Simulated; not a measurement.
## What a change does: geometry relaxation on Si$_{3}$N$_{4}$

System: Si$_{3}$N$_{4}$ (P31c, 28 atoms in the cell).
Method of the first run: DFT, r2SCAN, plane-wave PAW, default files, scalar-relativistic, no spin polarisation.

The structure derives from an entry of the Crystallography Open Database. Text and figures count atoms from 1; the logs count them from 0 in places.

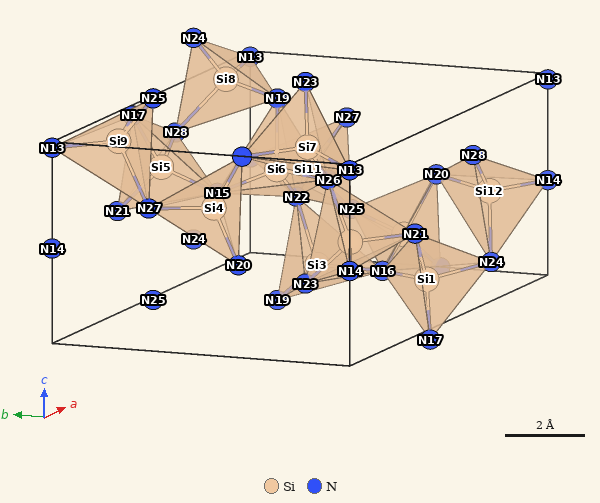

Fig. 1: The input geometry (polyhedral view of the cell of the calculation, seen at an oblique angle; polyhedra are completed across the faces of the cell; atoms are numbered from 1 in the order of the input).

### Input, the first run
```yaml
crystal:
  lattice:
    - [7.765, 0.0, 0.0]
    - [-3.8825, 6.7246872604, 0.0]
    - [0.0, 0.0, 5.6275]
  atoms:
    - { symbol: Si, position: [0.5106, 0.0815, 0.1904] }
    - { symbol: Si, position: [0.9185, 0.4291, 0.1904] }
    - { symbol: Si, position: [0.5709, 0.4894, 0.1904] }
    - { symbol: Si, position: [0.0815, 0.5106, 0.6904] }
    - { symbol: Si, position: [0.4291, 0.9185, 0.6904] }
    - { symbol: Si, position: [0.4894, 0.5709, 0.6904] }
    - { symbol: Si, position: [0.1658, 0.252, 0.9832] }
    - { symbol: Si, position: [0.748, 0.9138, 0.9832] }
    - { symbol: Si, position: [0.0862, 0.8342, 0.9832] }
    - { symbol: Si, position: [0.252, 0.1658, 0.4832] }
    - { symbol: Si, position: [0.9138, 0.748, 0.4832] }
    - { symbol: Si, position: [0.8342, 0.0862, 0.4832] }
    - { symbol: "N", position: [0.0, 0.0, 0.971] }
    - { symbol: "N", position: [0.0, 0.0, 0.471] }
    - { symbol: "N", position: [0.3333333333, 0.6666666667, 0.634] }
    - { symbol: "N", position: [0.6666666667, 0.3333333333, 0.134] }
    - { symbol: "N", position: [0.3488, 0.9617, 0.978] }
    - { symbol: "N", position: [0.0383, 0.3871, 0.978] }
    - { symbol: "N", position: [0.6129, 0.6512, 0.978] }
    - { symbol: "N", position: [0.9617, 0.3488, 0.478] }
    - { symbol: "N", position: [0.3871, 0.0383, 0.478] }
    - { symbol: "N", position: [0.6512, 0.6129, 0.478] }
    - { symbol: "N", position: [0.3092, 0.3546, 0.23] }
    - { symbol: "N", position: [0.6454, 0.9546, 0.23] }
    - { symbol: "N", position: [0.0454, 0.6908, 0.23] }
    - { symbol: "N", position: [0.3546, 0.3092, 0.73] }
    - { symbol: "N", position: [0.9546, 0.6454, 0.73] }
    - { symbol: "N", position: [0.6908, 0.0454, 0.73] }
kpoints:
  mp_grid: { grid: [4, 4, 5] }
scf:
  occupations: { method: fermi_dirac, width: 0.01 }
hamiltonian:
  xc: r2scan
  pseudopotentials: { kind: paw }
output:
  forces: true
  stress: true
  populations: true
  efg:
    quadrupole_moments_barn: { "N": 0.02044 }
    contact_densities: true
relax:
  f_tol: 0.02
  max_steps: 60
```

Command:
```bash
dft run input.yaml --threads 4 --pin off --max-ram 8192MiB --backend cpu --events-out ev --progress --plain --runs-dir out
```

Hardware: 4 threads of Arm Neoverse V2, 24 GiB of memory available, shared host.

### Output, shortened to warnings, some set-up lines, iterations and results (the first run)
```
Warning: output.stress: scf.convergence.dr2_threshold = 1e-7 eV (the SCF's general default) is looser than the 2.8e-9 eV advised for a printed stress (1e-10 eV for each atom of the cell: 28). What an SCF threshold leaves in a stress goes as its square root, and in the free energy as the threshold itself, and one threshold admits the most on a small cell: of the crystals measured, under no hybrid …
Basis set: ecut = 500 eV, 7479 PW (Γ), exchange–correlation on 240×240×180 points (64 copies of the dense FFT grid, shifted against one another)
Symmetry: 6 space group operations
k-points: 14 of 80 (time reversal used)
Initial density: superposition of atomic densities (neutral atoms: chi_scale 0, normalization atom), corrected by the library's trained network
[...]
SCF iter   1: F=—  HF=-13854.832339 eV  |F-HF|=—  |Δ(HF+E_count)|=         —  Δρ=7.74e-3  dr2=1.60e-1  dr2_τ=2.88e0  ethr=1.77e-3  ⟨swp⟩=6.5  Hψ=6086  notcnv=0  defer=184
SCF iter   2: F=—  HF=-13855.584757 eV  |F-HF|=—  |Δ(HF+E_count)|=   7.52e-1  Δρ=5.59e-3  dr2=6.27e-2  dr2_τ=1.60e-3  ethr=1.25e-4  ⟨swp⟩=3.0  Hψ=2552  notcnv=0  defer=306
SCF iter   3: F=—  HF=-13855.577618 eV  |F-HF|=—  |Δ(HF+E_count)|=   7.14e-3  Δρ=8.42e-4  dr2=1.35e-3  dr2_τ=3.45e-4  ethr=4.90e-5  ⟨swp⟩=2.0  Hψ=1764  notcnv=0  defer=306
SCF iter   4: F=—  HF=-13855.577767 eV  |F-HF|=—  |Δ(HF+E_count)|=   1.48e-4  Δρ=2.27e-4  dr2=1.20e-4  dr2_τ=1.84e-5  ethr=1.05e-6  ⟨swp⟩=2.0  Hψ=1964  notcnv=0  defer=306
SCF iter   5: F=—  HF=-13855.577787 eV  |F-HF|=—  |Δ(HF+E_count)|=   2.08e-5  Δρ=9.76e-5  dr2=2.71e-5  dr2_τ=3.91e-6  ethr=9.38e-8  ⟨swp⟩=2.0  Hψ=1899  notcnv=0  defer=306
[... 36 lines ...]
SCF 6 converged in 3 iterations: F = -13861.616361 eV  dr2 = 1.95e-8
relax step   6: F+E_penalty+E_count = -13861.61636138 eV  Δ(F+E_penalty+E_count) = -2.342e-7 eV  max|allowed force component| = 1.714e-2 eV/Å  Δτ_max = 0.0000 Å  (3 SCF …
SCF iter   1: F=—  HF=-13861.616361 eV  |F-HF|=—  |Δ(HF+E_count)|=         —  Δρ=2.30e-6  dr2=1.95e-8  dr2_τ=2.43e-9  ethr=1.53e-11  ⟨swp⟩=1.0  Hψ=3584  notcnv=0
SCF iter   2: F=-13861.616361 eV  HF=-13861.616361 eV  |F-HF|=1.07e-9  |Δ(HF+E_count)|=   1.47e-9  Δρ=1.33e-6  dr2=7.17e-9  dr2_τ=2.06e-10  ethr=1.53e-11  ⟨swp⟩=3.0  Hψ=2992  …
SCF 7 converged in 2 iterations: F = -13861.616361 eV  dr2 = 7.17e-9
NSCF: frozen V_eff on 14 k-points
the band table was solved once a step of the walk had ended and its energy, with any forces and stress, was formed, with the checks that follow a solve (5472 applications of the Hamiltonian). They found nothing against the state; the energy, forces and stress were not computed again …
SCF converged after 2 iterations
Free energy (F): -13861.616361 eV
Harris-Foulkes:  -13861.616361 eV  (|F-HF|=1.07e-9)
Internal energy: -13861.616361 eV  (E = F + TS)
E sigma→0 (E₀):  -13861.616361 eV
Fermi energy:    10.369578 eV
--- Per-component energies (eV) ---
  E_band       = 38.259744
  E_kinetic    = 2716.112790
  E_local      = -4302.116087  (includes V_loc(G=0)·N_el)
  E_nonlocal   = 997.628019
  E_hartree    = 1440.670070
  E_xc         = -1607.974163
  E_vxc        = -2005.899870  (∫ρ·V_xc dr)
  E_paw        = -8305.797012  (= ΣΔE_a)
  E_vpaw       = -356.974487  (= ΣTr[D̂ρ^β])
  E_aug_tail   = 0.000357  (compensation charges beyond the density's cutoff)
  E_vtau       = 108.169364  (kinetic-family band-sum trace: ∫τ·v_τ [+ j·A + Jᵃ·Aᵃ] dr)
  E_ewald      = -4798.750105
  E_core_change = -1.390229  (= ΣΔE_core)
  E_smearing   = -0.000000  (= −TS)
  E_closure    = -0.000000  (closes the sum)
  Σ components = -13861.616361   (vs F -13861.616361, Δ=0.00e0)
--- Forces (eV/Å), atoms counted from 1 ---
  atom   1  Si     0.00048156    -0.00985278     0.00143580
  atom   2  Si     0.00829198     0.00534343     0.00143580
  atom   3  Si    -0.00877353     0.00450935     0.00143580
  atom   4  Si    -0.00877353    -0.00450935     0.00143580
  atom   5  Si     0.00048156     0.00985278     0.00143580
  atom   6  Si     0.00829198    -0.00534343     0.00143580
  atom   7  Si    -0.00741940    -0.01551195    -0.00088813
  atom   8  Si     0.01714345     0.00133059    -0.00088813
  atom   9  Si    -0.00972405     0.01418137    -0.00088813
  atom  10  Si    -0.00972405    -0.01418137    -0.00088813
  atom  11  Si    -0.00741940     0.01551195    -0.00088813
  atom  12  Si     0.01714345    -0.00133059    -0.00088813
  atom  13  N     -0.00000000    -0.00000000     0.00073720
  atom  14  N     -0.00000000     0.00000000     0.00073720
  atom  15  N     -0.00000000     0.00000000    -0.00462900
  atom  16  N     -0.00000000     0.00000000    -0.00462900
  atom  17  N     -0.00058601     0.00374896    -0.00255229
  atom  18  N     -0.00295369    -0.00238197    -0.00255229
  atom  19  N      0.00353969    -0.00136698    -0.00255229
  atom  20  N      0.00353969     0.00136698    -0.00255229
  atom  21  N     -0.00058601    -0.00374896    -0.00255229
  atom  22  N     -0.00295369     0.00238197    -0.00255229
[...]
```

For the second run the input was changed thus:
```diff
-  xc: r2scan
+  xc: pbe
+  write_density: true
+  write_potential: true
+  elf: true
+  volumetric_format: npy
```

How does the second run compare with the first run?

The total energies belong to different methods, so their difference says nothing on which is more stable or more accurate. The gap on the mesh goes from 5.33 to 4.69 eV. The pressure goes from −1.11 to 4.14 GPa. The functional changes from r2SCAN to PBE. The SCF takes 31 iterations over all geometry steps against 33. The default cutoff goes from 500 to 420 eV with the change. On the same kind of shared host the second run took about 0.51 times as long.

### Output, shortened to warnings, some set-up lines, iterations and results (the second run)
```
Warning: output.stress: scf.convergence.dr2_threshold = 1e-7 eV (the SCF's general default) is looser than the 2.8e-9 eV advised for a printed stress (1e-10 eV for each atom of the cell: 28). What an SCF threshold leaves in a stress goes as its square root, and in the free energy as the threshold itself, and one threshold admits the most on a small cell: of the crystals measured, under no hybrid …
Basis set: ecut = 420 eV, 5689 PW (Γ), exchange–correlation on 108×108×80 points (8 copies of the dense FFT grid, shifted against one another)
Symmetry: 6 space group operations
k-points: 14 of 80 (time reversal used)
Initial density: superposition of atomic densities (neutral atoms: chi_scale 0, normalization atom), corrected by the library's trained network
[...]
SCF iter   1: F=—  HF=-13798.059368 eV  |F-HF|=—  |Δ(HF+E_count)|=         —  Δρ=2.66e-3  dr2=1.44e-2  ethr=1.77e-3  ⟨swp⟩=6.5  Hψ=6071  notcnv=0  defer=183
SCF iter   2: F=—  HF=-13798.062202 eV  |F-HF|=—  |Δ(HF+E_count)|=   2.83e-3  Δρ=1.38e-3  dr2=3.68e-3  ethr=1.12e-5  ⟨swp⟩=2.9  Hψ=2414  notcnv=0  defer=306
SCF iter   3: F=—  HF=-13798.063879 eV  |F-HF|=—  |Δ(HF+E_count)|=   1.68e-3  Δρ=4.46e-4  dr2=5.70e-4  ethr=2.88e-6  ⟨swp⟩=2.1  Hψ=1666  notcnv=0  defer=306
SCF iter   4: F=—  HF=-13798.063929 eV  |F-HF|=—  |Δ(HF+E_count)|=   5.05e-5  Δρ=1.15e-4  dr2=3.99e-5  ethr=4.46e-7  ⟨swp⟩=2.0  Hψ=1733  notcnv=0  defer=306
SCF iter   5: F=-13798.063952 eV  HF=-13798.063947 eV  |F-HF|=4.34e-6  |Δ(HF+E_count)|=   1.78e-5  Δρ=4.09e-5  dr2=5.50e-6  ethr=3.12e-8  ⟨swp⟩=2.1  Hψ=1706  notcnv=0  …
[... 33 lines ...]
SCF iter   1: F=—  HF=-13803.549646 eV  |F-HF|=—  |Δ(HF+E_count)|=         —  Δρ=7.80e-6  dr2=1.79e-7  ethr=1.38e-10  ⟨swp⟩=1.0  Hψ=3080  notcnv=0  defer=300
SCF iter   2: F=—  HF=-13803.549766 eV  |F-HF|=—  |Δ(HF+E_count)|=   1.20e-4  Δρ=3.75e-6  dr2=6.23e-8  ethr=7.81e-11  ⟨swp⟩=7.1  Hψ=8152  notcnv=0
SCF iter   3: F=-13803.549766 eV  HF=-13803.549766 eV  |F-HF|=6.25e-9  |Δ(HF+E_count)|=   2.67e-8  Δρ=1.90e-6  dr2=1.29e-8  ethr=4.86e-11  ⟨swp⟩=7.0  Hψ=7686  notcnv=0
SCF 6 converged in 3 iterations: F = -13803.549766 eV  dr2 = 1.29e-8
relax step   6: F+E_penalty+E_count = -13803.54976609 eV  Δ(F+E_penalty+E_count) = -6.832e-8 eV  max|allowed force component| = 9.505e-3 eV/Å  Δτ_max = 0.0000 Å  (3 SCF …
NSCF: frozen V_eff on 14 k-points
the band table was solved once a step of the walk had ended and its energy, with any forces and stress, was formed, with the checks that follow a solve (8117 applications of the Hamiltonian). They found nothing against the state; the energy, forces and stress were not computed again …
SCF converged after 3 iterations
Free energy (F): -13803.549766 eV
Harris-Foulkes:  -13803.549766 eV  (|F-HF|=6.25e-9)
Internal energy: -13803.549766 eV  (E = F + TS)
E sigma→0 (E₀):  -13803.549766 eV
Fermi energy:    10.307138 eV
--- Per-component energies (eV) ---
  E_band       = 109.368531
  E_kinetic    = 2704.393065
  E_local      = -4292.036148  (includes V_loc(G=0)·N_el)
  E_nonlocal   = 1019.897670
  E_hartree    = 1425.198799
  E_xc         = -1654.820186
  E_vxc        = -1825.254972  (∫ρ·V_xc dr)
  E_paw        = -8200.802900  (= ΣΔE_a)
  E_vpaw       = -348.029380  (= ΣTr[D̂ρ^β])
  E_aug_tail   = 0.001664  (compensation charges beyond the density's cutoff)
  E_ewald      = -4805.381729
  E_smearing   = -0.000000  (= −TS)
  E_closure    = 0.000000  (closes the sum)
  Σ components = -13803.549766   (vs F -13803.549766, Δ=0.00e0)
--- Forces (eV/Å), atoms counted from 1 ---
  atom   1  Si    -0.00002905    -0.00950533     0.00142346
  atom   2  Si     0.00824638     0.00472751     0.00142346
  atom   3  Si    -0.00821733     0.00477782     0.00142346
  atom   4  Si    -0.00821733    -0.00477782     0.00142346
  atom   5  Si    -0.00002905     0.00950533     0.00142346
  atom   6  Si     0.00824638    -0.00472751     0.00142346
  atom   7  Si    -0.00126220    -0.00479389    -0.00039024
  atom   8  Si     0.00478273     0.00130385    -0.00039024
  atom   9  Si    -0.00352053     0.00349004    -0.00039024
  atom  10  Si    -0.00352053    -0.00349004    -0.00039024
  atom  11  Si    -0.00126220     0.00479389    -0.00039024
  atom  12  Si     0.00478273    -0.00130385    -0.00039024
  atom  13  N     -0.00000000    -0.00000000     0.00057309
  atom  14  N      0.00000000     0.00000000     0.00057309
  atom  15  N     -0.00000000    -0.00000000     0.00478095
  atom  16  N     -0.00000000     0.00000000     0.00478095
  atom  17  N      0.00368898     0.00029435    -0.00324318
  atom  18  N     -0.00209941     0.00304758    -0.00324318
  atom  19  N     -0.00158958    -0.00334193    -0.00324318
  atom  20  N     -0.00158958     0.00334193    -0.00324318
  atom  21  N      0.00368898    -0.00029435    -0.00324318
  atom  22  N     -0.00209941    -0.00304758    -0.00324318
  atom  23  N      0.00259297     0.00190487     0.00043263
  atom  24  N     -0.00294615     0.00129315     0.00043263
[...]
```

### The two runs side by side

```tsv
quantity	the first run	the second run
outcome	converged	converged
free energy per atom (eV)	−495.0577	−492.9839
gap on the mesh (eV)	5.33	4.69
pressure (GPa)	−1.11	4.14
largest force (eV/Å)	0.017	0.010
SCF iterations	33	31
irreducible k-points	14	14
wall time (shared host)	1.7 min	53 s
```

For both runs: The source structure is a doubtful database entry. Warnings: the SCF threshold is looser than advised for the printed stress.
